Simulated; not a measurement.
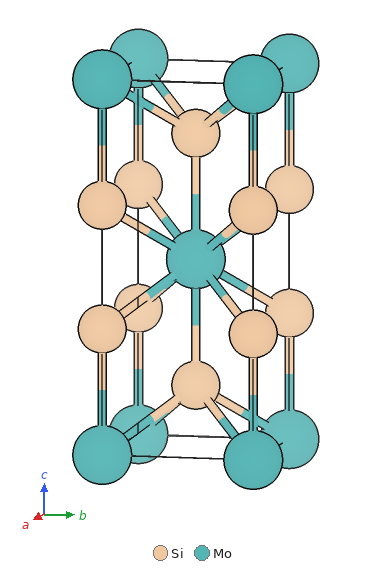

The crystal in a ball-and-stick representation, seen slightly off an axis. Lines trace the edges of the conventional unit cell. Cell: a = 3.20 Å, b = 3.20 Å, c = 7.82 Å, α = 90.00°, β = 90.00°, γ = 90.00°.

The cell started as a structure as deposited in the Crystallography Open Database. Earlier steps of the study, as a rule a relaxation of our own, may have changed the cell and positions, so they can lie some per cent off the listed ones. The program was used for an electronic-structure calculation on it.

Caption:

Answer. Its composition is Si₂Mo. The space group is I4/mmm (No. 139); the lattice is body-centred tetragonal. Content of the cell: 4 Si, 2 Mo (Z = 2). Every Mo atom has ten Si at about 2.6 Å as neighbours. Some metal-metal contacts may not be counted. The bonds build a three-dimensional framework.

Computational set-up: DFT r2SCAN, scalar-relativistic, plane waves, PAW, a kinetic-energy cutoff of 500 eV, k-points about 0.15 Å⁻¹ apart, Gaussian smearing of 0.1 eV, no spin polarisation.

What is the band gap, if any?

Answer. No gap: in this calculation bands cross the Fermi level.

State the Bader charges by element.

Answer. Si -0.08 e; Mo +0.16 e.

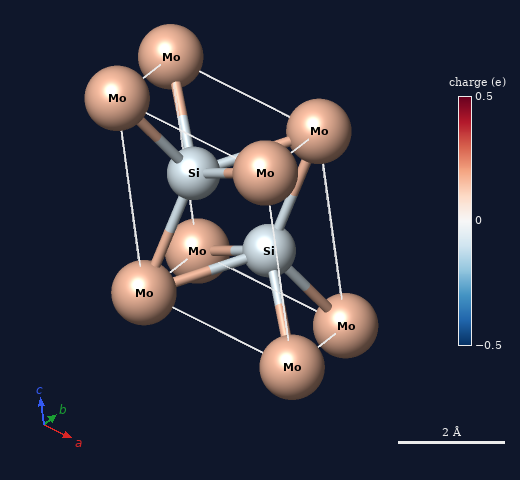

The atoms coloured by those charges. The run's cell of 3 atoms is drawn in a reduced setting, so axes and origin can differ from the first picture.

Is the structure relaxed at this level of theory?

Answer. Yes. All forces vanish to within 0.01 eV/Å. The pressure is 0.0 GPa, close to zero.

Cost: a run of the r2SCAN single point behind this (3 atoms in its input) needed 1.8 min on one thread of Intel Xeon Platinum 8488C (Sapphire Rapids), with a peak memory of 1.2 GiB. The command was `dft run input.yaml --threads 1 --pin off --max-ram 2560MiB --backend cpu --events-out ev --progress --plain --runs-dir out`. The host was shared, and the program was a development build.
